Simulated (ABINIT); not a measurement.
## Run report: MgO, geometry relaxation (part 1 of 2)

System: MgO (2 atoms in the cell).
Method: Kohn-Sham DFT of a periodic cell, PBE, JTH PAW PBE v2.0, no spin polarisation (ABINIT 10.8.3).

The structure derives from a Materials Project entry.

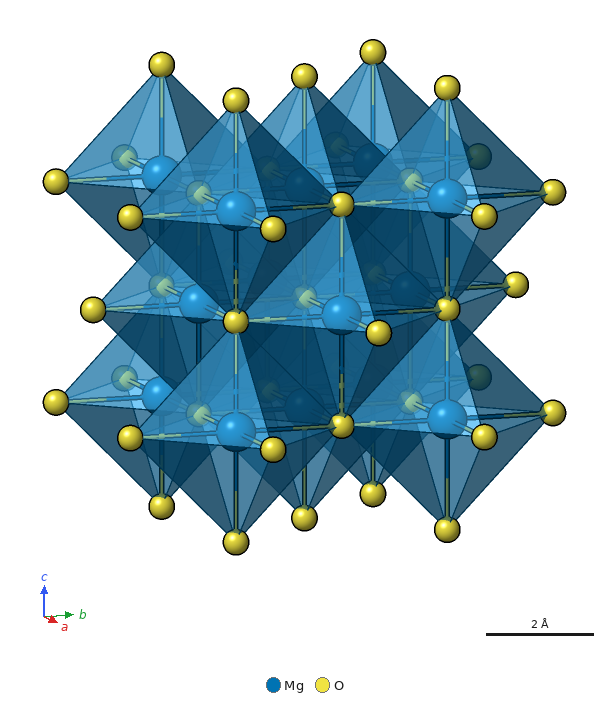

The starting structure (polyhedral view of the cell 4 times as large as that of the calculation, set on its symmetry axes, seen slightly off an axis; polyhedra are completed across the faces of the cell). An atom can appear more than once, as a periodic image.

**The input**
```
# Pseudopotentials
pp_dirpath "./"
pseudos "Mg.GGA_PBE-JTH.xml, O.GGA_PBE-JTH.xml"

# Structure
acell 5.6041865537 5.6041865537 5.6041865537
rprim
     0.0000000000     0.7071067812     0.7071067812
     0.7071067812     0.0000000000     0.7071067812
     0.7071067812     0.7071067812     0.0000000000
ntypat 2
znucl 12 8
natom 2
typat 1 2
xred
     0.0000000000     0.0000000000     0.0000000000
     0.5000000000     0.5000000000     0.5000000000
chkprim 0
chksymtnons 0
tolsym 1.0e-6

# Plane-wave basis
ecut 23.0
pawecutdg 45.0
pawxcdev 0

# k points
kptopt 1
ngkpt 11 11 11
nshiftk 1
shiftk 0.0 0.0 0.0

# Exchange and correlation
ixc 11

# Bands and occupations
nband 12
occopt 3
tsmear 0.00183747

# SCF cycle
nstep 100
tolvrs 1.0e-9

# Output
iomode 3
prtwf 0
prtden 0
prteig 0
prtebands 0
enunit 1

# Relaxation
ionmov 2
ntime 60
tolmxf 0.0002
optcell 2
dilatmx 1.08
ecutsm 0.5
strtarget 3*-1.699465e-04 3*0.0
```

Run as:
```bash
abinit run.abi > log 2>&1
```

**Output**
```
.Version 10.8.3 of ABINIT
 Symmetries : space group Fm -3 m (#225); Bravais cF (face-center cubic)
================================================================================
 Values of the parameters that define the memory need of the present run
     intxc =       0    ionmov =       2      iscf =      17    lmnmax =       8
     lnmax =       4     mgfft =      30  mpssoang =       2    mqgrid =    3001
     natom =       2  nloc_mem =       2    nspden =       1   nspinor =       1
    nsppol =       1      nsym =      48    n1xccc =       1    ntypat =       2
    occopt =       3   xclevel =       2
       mpw =         854          nfft =       27000          nkpt =          56
 PAW method is used; the additional fine FFT grid is defined by:
   mgfftf=        40    nfftf =     64000
================================================================================
================================================================================

--------------------------------------------------------------------------------
------------- Echo of variables that govern the present computation ------------
--------------------------------------------------------------------------------
 -outvars: echo values of preprocessed input variables --------
            acell      5.6041865537E+00  5.6041865537E+00  5.6041865537E+00 Bohr
              amu      2.43050000E+01  1.59994000E+01
          chkprim           0
      chksymtnons           0
          dilatmx      1.08000000E+00
             ecut      2.30000000E+01 Hartree
           ecutsm      5.00000000E-01 Hartree
           enunit           1
           ionmov           2
                       outvar_i_n : Printing only first  50 k-points.
              ixc          11
                       outvar_i_n : Printing only first  50 k-points.
         kptrlatt       11    0    0      0   11    0      0    0   11
          kptrlen      6.16460521E+01
            natom           2
            nband          12
            ngfft          30      30      30
          ngfftdg          40      40      40
             nkpt          56
            nstep         100
             nsym          48
            ntime          60
           ntypat           2
                       prtocc : prtvol=0, do not print more k-points.
           occopt           3
          optcell           2
        pawecutdg      4.50000000E+01 Hartree
         pawxcdev           0
           prtden           0
        prtebands           0
           prteig           0
            prtwf           0
            rprim      0.0000000000E+00  7.0710678120E-01  7.0710678120E-01
                       7.0710678120E-01  0.0000000000E+00  7.0710678120E-01
                       7.0710678120E-01  7.0710678120E-01  0.0000000000E+00
          spgroup         225
        strtarget     -1.69946500E-04 -1.69946500E-04 -1.69946500E-04
                       0.00000000E+00  0.00000000E+00  0.00000000E+00
           tolmxf      2.00000000E-04
           tolsym      1.00000000E-06
           tolvrs      1.00000000E-09
           tsmear      1.83747000E-03 Hartree
            typat      1  2
           useylm           1
                       outvars : Printing only first  50 k-points.
           xangst      0.0000000000E+00  0.0000000000E+00  0.0000000000E+00
                       2.0970013913E+00  2.0970013913E+00  2.0970013913E+00
            xcart      0.0000000000E+00  0.0000000000E+00  0.0000000000E+00
                       3.9627583152E+00  3.9627583152E+00  3.9627583152E+00
             xred      0.0000000000E+00  0.0000000000E+00  0.0000000000E+00
                       5.0000000000E-01  5.0000000000E-01  5.0000000000E-01
            znucl       12.00000    8.00000

================================================================================

 chkinp: Checking input parameters for consistency.

================================================================================
== DATASET  1 ==================================================================

--- !DatasetInfo
iteration_state: {dtset: 1, }
dimensions: {natom: 2, nkpt: 56, mband: 12, nsppol: 1, nspinor: 1, nspden: 1, mpw: 854, }
cutoff_energies: {ecut:  23.0, pawecutdg:  45.0, }
electrons: {nelect:   1.60000000E+01, charge:   0.00000000E+00, occopt:   3.00000000E+00, tsmear:   1.83747000E-03, }
meta: {optdriver: 0, ionmov: 2, optcell: 2, iscf: 17, paral_kgb: 0, }
...

 Exchange-correlation functional for the present dataset will be:
  GGA: Perdew-Burke-Ernzerhof functional - ixc=11
  J.P.Perdew, K.Burke, M.Ernzerhof, PRL 77, 3865 (1996)

 Real(R)+Recip(G) space primitive vectors, cartesian coordinates (Bohr,Bohr^-1):
 R(1)=  0.0000000  3.9627583  3.9627583  G(1)= -0.1261747  0.1261747  0.1261747
 R(2)=  3.9627583  0.0000000  3.9627583  G(2)=  0.1261747 -0.1261747  0.1261747
 R(3)=  3.9627583  3.9627583  0.0000000  G(3)=  0.1261747  0.1261747 -0.1261747
 Unit cell volume ucvol=  1.2445798E+02 bohr^3
 Angles (23,13,12)=  6.00000000E+01  6.00000000E+01  6.00000000E+01 degrees

 Coarse grid specifications (used for wave-functions):

 getcut: wavevector=  0.0000  0.0000  0.0000  ngfft=  30  30  30
         ecut(hartree)=     26.827   => boxcut(ratio)=   2.29846

 getcut : COMMENT -
  Note that boxcut > 2.2 ; recall that boxcut=Gcut(box)/Gcut(sphere) = 2
  is sufficient for exact treatment of convolution.
  Such a large boxcut is a waste : you could raise ecut
  e.g. ecut=   35.431630 Hartrees makes boxcut=2

 Fine grid specifications (used for densities):

 getcut: wavevector=  0.0000  0.0000  0.0000  ngfft=  40  40  40
         ecut(hartree)=     52.488   => boxcut(ratio)=   2.18853

--- Pseudopotential description ------------------------------------------------
- pspini: atom type   1  psp file is ./Mg.GGA_PBE-JTH.xml
 Pseudopotential format is: paw10
 basis_size (lnmax)=  4 (lmn_size=  8), orbitals=   0   0   1   1
 Spheres core radius: rc_sph= 1.90157919
 Shapefunction is SIN type: shapef(r)=[sin(pi*r/rshp)/(pi*r/rshp)]**2
 Radius for shape functions =  1.70710089
 Compensation charge density is not taken into account in XC energy/potential

- pspini: atom type   2  psp file is ./O.GGA_PBE-JTH.xml
 Pseudopotential format is: paw10
 basis_size (lnmax)=  4 (lmn_size=  8), orbitals=   0   0   1   1
 Spheres core radius: rc_sph= 1.41465230
 Shapefunction is SIN type: shapef(r)=[sin(pi*r/rshp)/(pi*r/rshp)]**2
 Radius for shape functions =  1.20231231
 Compensation charge density is not taken into account in XC energy/potential

   2.59069307E+02                                ecore*ucvol(ha*bohr**3)
--------------------------------------------------------------------------------

================================================================================

=== [ionmov= 2] Broyden-Fletcher-Goldfarb-Shanno method (forces)
================================================================================

--- Iteration: ( 1/60) Internal Cycle: (1/1)
--------------------------------------------------------------------------------

---SELF-CONSISTENT-FIELD CONVERGENCE--------------------------------------------

--- !BeginCycle
iteration_state: {dtset: 1, itime: 1, icycle: 1, }
solver: {iscf: 17, nstep: 100, nline: 4, wfoptalg: 10, }
tolerances: {tolvrs: 1.00E-09, }
...

     iter   Etot(hartree)      deltaE(h)  residm     nres2
 ETOT  1  -78.035964487476    -7.804E+01 1.735E+01 2.121E+01
 ETOT  2  -79.856179623092    -1.820E+00 1.913E-02 5.928E+00
 ETOT  3  -79.844088682853     1.209E-02 2.354E-02 1.379E+00
 ETOT  4  -79.843467171413     6.215E-04 1.162E-02 2.919E-02
 ETOT  5  -79.843580540058    -1.134E-04 1.351E-03 3.468E-03
 ETOT  6  -79.843585038057    -4.498E-06 1.555E-03 7.448E-04
 ETOT  7  -79.843583833098     1.205E-06 3.778E-04 3.081E-05
 ETOT  8  -79.843583808224     2.487E-08 3.851E-04 2.142E-06
 ETOT  9  -79.843583818082    -9.858E-09 2.609E-04 1.256E-07
 ETOT 10  -79.843583817760     3.227E-10 1.373E-04 3.368E-08
 ETOT 11  -79.843583817760     2.842E-14 8.272E-05 1.980E-09
 ETOT 12  -79.843583817760     7.105E-14 7.846E-05 5.976E-10

 At SCF step   12       nres2   =  5.98E-10 < tolvrs=  1.00E-09 =>converged.

 Cartesian components of stress tensor (hartree/bohr^3)
  sigma(1 1)= -2.47125932E-04  sigma(3 2)=  0.00000000E+00
  sigma(2 2)= -2.47125932E-04  sigma(3 1)=  0.00000000E+00
  sigma(3 3)= -2.47125932E-04  sigma(2 1)=  0.00000000E+00

--- !ResultsGS
iteration_state: {dtset: 1, itime: 1, icycle: 1, }
comment   : Summary of ground state results
lattice_vectors:
- [  0.0000000,   3.9627583,   3.9627583, ]
- [  3.9627583,   0.0000000,   3.9627583, ]
- [  3.9627583,   3.9627583,   0.0000000, ]
lattice_lengths: [   5.60419,    5.60419,    5.60419, ]
lattice_angles: [ 60.000,  60.000,  60.000, ] # degrees, (23, 13, 12)
lattice_volume:   1.2445798E+02
convergence: {deltae:  7.105E-14, res2:  5.976E-10, residm:  7.846E-05, diffor: null, }
etotal    :  -7.98435838E+01
entropy   :   0.00000000E+00
fermie    :   3.15588517E-01
cartesian_stress_tensor: # hartree/bohr^3
- [ -2.47125932E-04,   0.00000000E+00,   0.00000000E+00, ]
- [  0.00000000E+00,  -2.47125932E-04,   0.00000000E+00, ]
- [  0.00000000E+00,   0.00000000E+00,  -2.47125932E-04, ]
pressure_GPa:   7.2707E+00
xred      :
- [  0.0000E+00,   0.0000E+00,   0.0000E+00, Mg]
- [  5.0000E-01,   5.0000E-01,   5.0000E-01,  O]
cartesian_forces: # hartree/bohr
- [ -0.00000000E+00,  -0.00000000E+00,  -0.00000000E+00, ]
- [ -0.00000000E+00,  -0.00000000E+00,  -0.00000000E+00, ]
force_length_stats: {min:   0.00000000E+00, max:   0.00000000E+00, mean:   0.00000000E+00, }
...

 Integrated electronic density in atomic spheres:
 ------------------------------------------------
 Atom  Sphere_radius  Integrated_density
    1        1.90158          8.29545839
    2        1.41465          4.60127091

---OUTPUT-----------------------------------------------------------------------

 Cartesian coordinates (xcart) [bohr]
  0.00000000000000E+00  0.00000000000000E+00  0.00000000000000E+00
  3.96275831523113E+00  3.96275831523113E+00  3.96275831523113E+00
 Reduced coordinates (xred)
  0.00000000000000E+00  0.00000000000000E+00  0.00000000000000E+00
  5.00000000000000E-01  5.00000000000000E-01  5.00000000000000E-01
 Cartesian forces (fcart) [Ha/bohr]; max,rms= 0.00000E+00 0.00000E+00 (free atoms)
 -0.00000000000000E+00 -0.00000000000000E+00 -0.00000000000000E+00
 -0.00000000000000E+00 -0.00000000000000E+00 -0.00000000000000E+00
 Gradient of E wrt nuclear positions in reduced coordinates (gred)
  0.00000000000000E+00  0.00000000000000E+00  0.00000000000000E+00
  0.00000000000000E+00  0.00000000000000E+00  0.00000000000000E+00
 Scale of Primitive Cell (acell) [bohr]
  5.60418655370000E+00  5.60418655370000E+00  5.60418655370000E+00
 Real space primitive translations (rprimd) [bohr]
  0.00000000000000E+00  3.96275831523113E+00  3.96275831523113E+00
  3.96275831523113E+00  0.00000000000000E+00  3.96275831523113E+00
  3.96275831523113E+00  3.96275831523113E+00  0.00000000000000E+00
 Unitary Cell Volume (ucvol) [Bohr^3]=  1.24457981592020E+02
 Angles (23,13,12)= [degrees]
  6.00000000000000E+01  6.00000000000000E+01  6.00000000000000E+01
 Lengths [Bohr]
  5.60418655380662E+00  5.60418655380662E+00  5.60418655380662E+00
 Stress tensor in cartesian coordinates (strten) [Ha/bohr^3]
 -2.47125932487852E-04  0.00000000000000E+00  0.00000000000000E+00
  0.00000000000000E+00 -2.47125932487848E-04  0.00000000000000E+00
  0.00000000000000E+00  0.00000000000000E+00 -2.47125932487845E-04
 Total energy (etotal) [Ha]= -7.98435838177596E+01

--- Iteration: ( 2/60) Internal Cycle: (1/1)
--------------------------------------------------------------------------------

---SELF-CONSISTENT-FIELD CONVERGENCE--------------------------------------------

--- !BeginCycle
iteration_state: {dtset: 1, itime: 2, icycle: 1, }
solver: {iscf: 17, nstep: 100, nline: 4, wfoptalg: 10, }
tolerances: {tolvrs: 1.00E-09, }
...
```
